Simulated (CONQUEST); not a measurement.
**Run report: TaC, density-of-states run**

- system: TaC (4 atoms in the cell)
- method: Kohn-Sham DFT of a periodic cell, RPBE, PseudoDojo NC PBE, no spin polarisation (CONQUEST 1.3)

The structure derives from an entry of the Crystallography Open Database. The geometry was changed: volume scaled by 1.08.

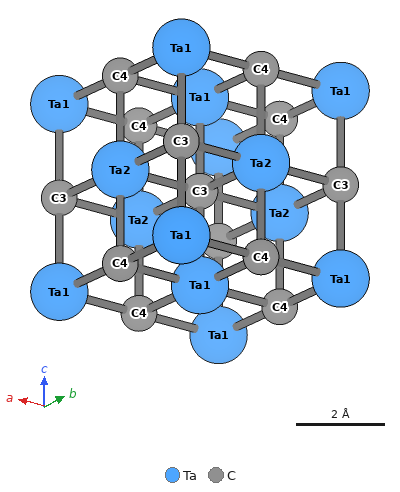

Fig. 1: The structure (ball-and-stick view of the cell 2 times as large as that of the calculation, set on its symmetry axes, seen at an oblique angle; atoms are numbered from 1 in the order of the input). Near neighbours in the crystal (not all of them lie inside the picture): Ta has 6 C at 2.28 Å; C has 6 Ta at 2.28 Å.

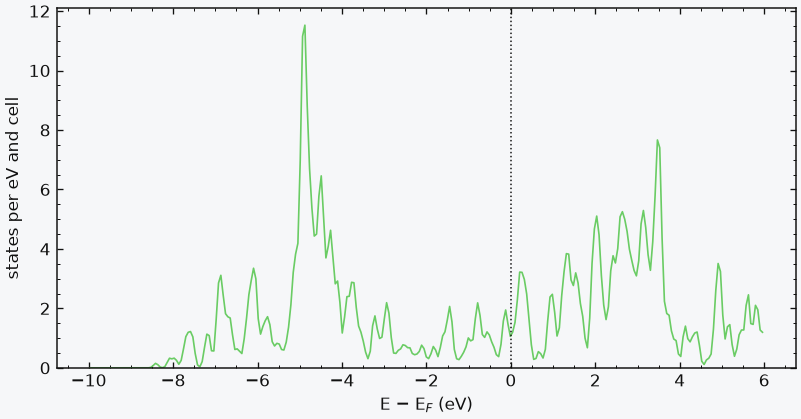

Fig. 2: Density of states from the levels on the mesh of the run, whose fine structure reflects that mesh, with energies from the Fermi level of the run. At the top of the window the curve may fall because the computed bands end.

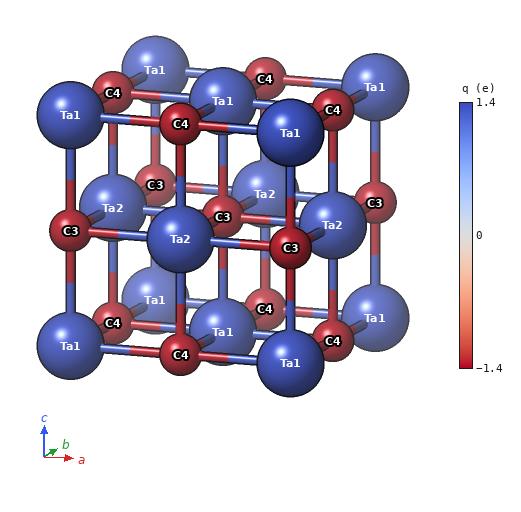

Fig. 3: Mulliken charges, as the colour of each atom (ball-and-stick view of the cell 2 times as large as that of the calculation, set on its symmetry axes, seen slightly off an axis; atoms are numbered from 1 in the order of the input). By element: Ta +1.33 and C −1.33 e.

The input and output of the run follow.

## The input
```
IO.Title TaC
IO.Coordinates coords.dat
IO.FractionalAtomicCoords T
IO.Iprint 2
IO.Iprint_init 1
General.NumberOfSpecies 2
General.PseudopotentialType hamann
General.DistanceUnits A
General.FunctionalType 103
General.DifferentFunctional T
AtomMove.TypeOfRun static
AtomMove.FullStress T
Grid.GridCutoff 120
DM.SolutionMethod diagon
Diag.MPMesh T
Diag.GammaCentred T
Diag.MPMeshX 8
Diag.MPMeshY 8
Diag.MPMeshZ 6
Diag.kT 0.00367493
minE.SCTolerance 1e-6
SC.MaxIters 100
IO.AtomChargeOutput T
SC.WaveDependentMetric T
IO.writeDOS T
IO.write_proj_DOS T
%block ChemicalSpeciesLabel
1 180.950 Ta
2 12.010 C
%endblock
```

Run as:
```bash
Conquest, then PostProcessCQ with the Process lines added to Conquest_input
```

## The program's output
```
Simulation cell dimensions:     3.2255 A  x     3.2255 A  x     4.5615 A

      Atomic coordinates (A )
         Atom         X         Y         Z  Species
            1    0.0000    0.0000    0.0000        1
            2    3.0476    3.0476    4.3100        1
            3    0.0000    0.0000    4.3100        2
            4    3.0476    3.0476    0.0000        2

         Monkhorst-Pack mesh:   8 x   8 x   6 gamma-centred
        This calculation includes non-local pseudopotentials,
         with a maximum core radius of      7.79231071

    Job title: TaC
    Job to be run: static calculation

    Ground state search:
      Support functions represented with PAO basis
      1:1 PAO to SF mapping
      Non-spin-polarised electrons
      Solving for the K matrix using diagonalisation
      Using Fermi-Dirac smearing

    Integration grid size:     32 x   32 x   48

    Integration grid spacing:  0.101 A  x 0.101 A  x 0.095 A

    Number of species:  2
    --------------------------------------------------------
    |   #  mass (au)  Charge (e)  SF Rad (A )  NSF  Label  |
    --------------------------------------------------------
    |   1    180.950      13.000        4.233   16  Ta     |
    |   2     12.010       4.000        3.427    8  C      |
    --------------------------------------------------------
          SCF tolerance:                 0.00000100
          SCF iterations:               100

    The functional used will be GGA RPBE99

           radial cut-off to be used is taken to be max PAO cut-off radius for this species:    7.792311

           greatest ang. mom. for making density from PAOs:  2

           radial cut-off to be used is taken to be max PAO cut-off radius for this species:    6.247137

           greatest ang. mom. for making density from PAOs:  1
    Minimum blocs/proc is      768. Maximum blocs/proc is      768
    set_atom_dens: In set_atomic_density, electrons :      34.000000000000
 matrix_size & matrix_size_padH =           48          48

    Screened ion int: energy:     -97.322240607712 Ha

    new_SC_potl: Starting.  Tolerance:  0.10000E-05

    PulayMixSC: Starting Pulay mixing, A_up =  0.500 A_dn =  0.500
    PulayMixSC: Spin non-polarised calculation.
    PulayMixSC: with wave dependent metric, q1 =  0.100
          Harris-Foulkes Energy            :      -142.497614320935668 Ha
          GroundState Energy (E-(1/2)TS)   :      -142.498568146639428 Ha
          Free Energy (E-TS)               :      -142.499521972343217 Ha
          DFT Total Energy                 :      -142.009520390587880 Ha
          Total number of electrons        :        33.999999999999673
    PulayMixSC: Pulay iteration     1 residual:              0.83115E-02
          Harris-Foulkes Energy            :      -142.404821564901312 Ha
          GroundState Energy (E-(1/2)TS)   :      -142.405861557853711 Ha
          Free Energy (E-TS)               :      -142.406901550806140 Ha
          DFT Total Energy                 :      -142.197036905245568 Ha
          Total number of electrons        :        34.000022470183445
    PulayMixSC: Pulay iteration     2 residual:              0.59244E-02
          Harris-Foulkes Energy            :      -142.343638898391134 Ha
          GroundState Energy (E-(1/2)TS)   :      -142.344600443707606 Ha
          Free Energy (E-TS)               :      -142.345561989024048 Ha
          DFT Total Energy                 :      -142.343156608700269 Ha
          Total number of electrons        :        34.000029058657269
    PulayMixSC: Pulay iteration     3 residual:              0.80567E-03
          Harris-Foulkes Energy            :      -142.343853595189330 Ha
          GroundState Energy (E-(1/2)TS)   :      -142.344833885291564 Ha
          Free Energy (E-TS)               :      -142.345814175393798 Ha
          DFT Total Energy                 :      -142.342514315951519 Ha
          Total number of electrons        :        34.000053548967500
    PulayMixSC: Pulay iteration     4 residual:              0.48983E-03
          Harris-Foulkes Energy            :      -142.343322489022029 Ha
          GroundState Energy (E-(1/2)TS)   :      -142.344294317945185 Ha
          Free Energy (E-TS)               :      -142.345266146868340 Ha
          DFT Total Energy                 :      -142.343282612533500 Ha
          Total number of electrons        :        34.000046995006187
    PulayMixSC: Pulay iteration     5 residual:              0.86597E-04
          Harris-Foulkes Energy            :      -142.343303490995027 Ha
          GroundState Energy (E-(1/2)TS)   :      -142.344273371423782 Ha
          Free Energy (E-TS)               :      -142.345243251852537 Ha
          DFT Total Energy                 :      -142.343303273306475 Ha
          Total number of electrons        :        34.000045021630484
    PulayMixSC: Pulay iteration     6 residual:              0.55939E-05
          Harris-Foulkes Energy            :      -142.343303439550624 Ha
          GroundState Energy (E-(1/2)TS)   :      -142.344273238651226 Ha
          Free Energy (E-TS)               :      -142.345243037751857 Ha
          DFT Total Energy                 :      -142.343303437122756 Ha
          Total number of electrons        :        34.000045719989096
    PulayMixSC: Pulay iteration     7 residual:              0.10568E-05
          Harris-Foulkes Energy            :      -142.343303228173909 Ha
          GroundState Energy (E-(1/2)TS)   :      -142.344273010443914 Ha
          Free Energy (E-TS)               :      -142.345242792713890 Ha
          DFT Total Energy                 :      -142.343303228138382 Ha
          Total number of electrons        :        34.000045617854113
    PulayMixSC: Pulay iteration     8 residual:              0.45135E-07
    PulayMixSC: Reached SCF tolerance of  0.45135E-07 after      8 iterations
      | Number of electrons      =        34.000046
      |* band energy as 2Tr[K.H] =       -37.056949664672295 Ha
      |  screened ion-ion energy =       -97.322240607711635 Ha
      |  Ha correction           =         0.934313015330128 Ha
      |  XC correction           =        -8.898427841543622 Ha
      | GS Energy as E-(1/2)TS   =      -142.344273010443914 Ha
      | Free Energy as E-TS      =      -142.345242792713890 Ha
      |* Harris-Foulkes energy   =      -142.343303228173909 Ha
      |* DFT total energy        =      -142.343303228138382 Ha
      |  estimated accuracy      =        -0.000000000035527 Ha
    get_E_and_F: Change in energy during last step of electronic optimisation:  0.21138E-06

    BIBLIOGRAPHY: Please consider citing the following references in the conquest.bib file

    CONQUEST:         Bowler2002pt, Miyazaki2004, Nakata2020
    Basis:            Bowler2019
    DM:               Bowler:2006xr
    Pseudopotentials: Hamann2013, Bowler2019
    XC functional:    Hammer1999

    Warnings written to file Conquest_warnings; please check
```

## File coords.dat
```
    3.2254900930     0.0000000000     0.0000000000
    0.0000000000     3.2254900930     0.0000000000
    0.0000000000     0.0000000000     4.5615318350
4
  0.0000000000   0.0000000000   0.0000000000 1 T T T
  0.5000000000   0.5000000000   0.5000000000 1 T T T
  0.0000000000   0.0000000000   0.5000000000 2 T T T
  0.5000000000   0.5000000000   0.0000000000 2 T T T
```

## File PostProcessCQ.log
```
CONQUEST charge density conversion and STM image simulation

D. R. Bowler (UCL) and A. Nakata (NIMS)

  Creating projected density of states (pDOS); also generating DOS

  Calculating density of states (DOS)
    Reading k-points from eigenvalues file, not setting from input file
    Fermi level:     -0.20797 Ha   (=    -5.659 eV)
  Reading bands between   -0.100E+13Ha and    0.100E+13Ha
  Bands     1 to    48 were written out by CONQUEST
  DOS lower limit set by user:     -0.80800 Ha
  DOS upper limit set by user:      0.19200 Ha
  Sigma set by user:     0.002000 Ha
  Dividing DOS into   501 bins of width     0.002032 Ha
 iDOS_low is    8.0000000048000484
  DOS between      -0.816 Ha and Ef integrates to       18.000 electrons
  DOS between      -0.816 Ha and       0.200 Ha integrates to       38.609 electrons

  Calculating projected density of states (DOS)
    Resolving in l
    Producing pDOS for all atoms in cell
  Opening block file: hilbert_make_blk.dat
  Original run on        1 processors
  Results of integrating pDOS between      -0.816 and       0.200 Ha (electrons per atom).
       Atom       Total        l=0        l=1        l=2
          1       3.714      0.384      0.068      3.263
          2       3.714      0.384      0.068      3.263
          3       5.286      1.752      3.534      0.000
          4       5.286      1.752      3.534      0.000
  Integrated pDOS:      18.000 electrons
```

## Results in brief

```tsv
quantity	value
outcome	converged
space group (tolerance 0.01 Å)	Fm-3m (225)
electrons treated	34
free energy	−3873.4114 eV
Fermi energy of the self-consistent step	−5.659 eV
gap on the k-point mesh	none (metallic)
hardware	1 thread of Intel Xeon (Sapphire Rapids), 64 GiB of memory available, shared host
wall time	1.9 min (CPU time 71 s; the host was busy)
peak memory	0.44 GiB
```

Settings noted for this run: SC.WaveDependentMetric set to T. Further notes kept with the run: read_and_write: Functional in input file differs to pseudopotential but proceeding: 103 101. Points of doubt noted for this run: output prints bohr positions as angstrom; potential of other functional; small atomic basis. Spin–orbit coupling is left out, which matters for Ta.
